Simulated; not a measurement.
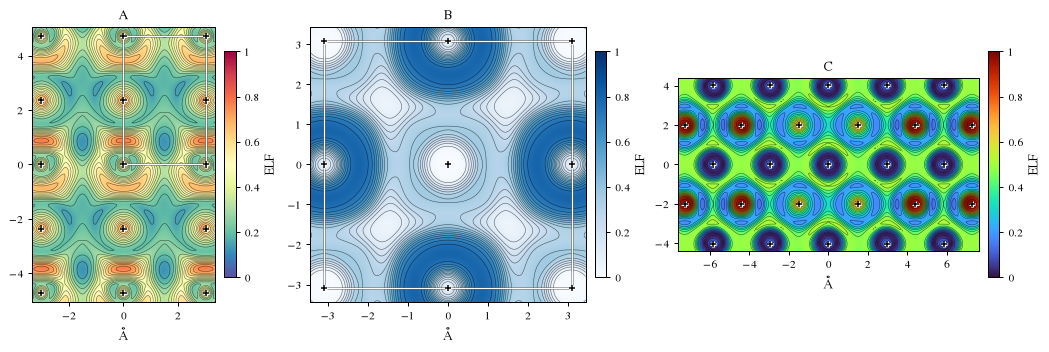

The ELF of 3 systems, each on a plane through atoms (crosses mark nuclei in the plane).

The calculation used DFT PBE, scalar-relativistic, plane waves, PAW.

System 1: SiNi, the (010) plane of the conventional cell. Space group Pmmn; a structure taken from a database or generated by program, which may or may not match a known phase; computed without spin polarisation.

System 2: SnSe, the (010) plane of the conventional cell. Space group Fm-3m; a structure taken from a database or generated by program, which may or may not match a known phase; changed on purpose from its base cell (volume × 1.06); computed pressure about −3 GPa in this cell.

```cif
data_structure
_symmetry_space_group_name_H-M 'P 1'
_symmetry_Int_Tables_number 1
_cell_length_a 6.1805
_cell_length_b 6.1805
_cell_length_c 6.1805
_cell_angle_alpha 90.000
_cell_angle_beta 90.000
_cell_angle_gamma 90.000
_cell_volume 236.09
loop_
_atom_site_label
_atom_site_type_symbol
_atom_site_fract_x
_atom_site_fract_y
_atom_site_fract_z
_atom_site_occupancy
Sn1 Sn 0.00000 0.00000 0.00000 1
Sn2 Sn 0.50000 0.50000 0.00000 1
Sn3 Sn 0.50000 0.00000 0.50000 1
Sn4 Sn 0.00000 0.50000 0.50000 1
Se1 Se 0.50000 0.00000 0.00000 1
Se2 Se 0.00000 0.50000 0.00000 1
Se3 Se 0.00000 0.00000 0.50000 1
Se4 Se 0.50000 0.50000 0.50000 1
```

System 3: Al₅Co₃Ni₂, the (11̄0) plane of the conventional cell. Space group P4/mmm; a structure taken from a database or generated by program, which may or may not match a known phase; the program warned that a starting moment wasn't kept; spin-polarised, but the moments vanished.

```yaml
crystal:
  lattice:
    - [2.84559, 0.00000, 0.00000]
    - [0.00000, 2.84559, 0.00000]
    - [0.00000, 0.00000, 14.58298]
  atoms:
    - { symbol: Al, position: [0.50000, 0.50000, 0.00000] }
    - { symbol: Al, position: [0.50000, 0.50000, 0.20402] }
    - { symbol: Al, position: [0.50000, 0.50000, 0.40145] }
    - { symbol: Al, position: [0.50000, 0.50000, 0.59855] }
    - { symbol: Al, position: [0.50000, 0.50000, 0.79598] }
    - { symbol: Co, position: [0.00000, 0.00000, 0.30307] }
    - { symbol: Co, position: [0.00000, 0.00000, 0.69693] }
    - { symbol: Co, position: [0.00000, 0.00000, 0.50000] }
    - { symbol: Ni, position: [0.00000, 0.00000, 0.89703] }
    - { symbol: Ni, position: [0.00000, 0.00000, 0.10297] }
```

> Which map belongs to which system?

Panel A is system 1, SiNi: the plane holds Si and Ni. Si–Ni (2.36 Å): the ELF peaks at about 0.70 in the valence shell of Si, 0.9 Å from its nucleus, and is about 0.45 at the midpoint. Panel B is system 2, SnSe: the plane holds Sn and Se. Sn–Se (3.09 Å): the ELF is about 0.35 at the midpoint. Panel C is system 3, Al₅Co₃Ni₂: the plane holds Al, Co and Ni. Al–Co (2.47 Å): the ELF is about 0.40 at the midpoint.

Wall time of the runs: PBE single point (2 runs, 2 to 4 atoms), 1.9 s to 3.6 min each on one thread; PBE cell relaxation (10 atoms), 2.7 min on 4 threads. They ran on various Intel Xeon processors. Launch command of the longest: `dft run input.yaml --threads 1 --pin off --max-ram 2560MiB --backend cpu --events-out ev --progress --plain --runs-dir out`. The times give a sense of scale, and aren't a controlled comparison. The hosts were shared with other jobs. The program was a development build.
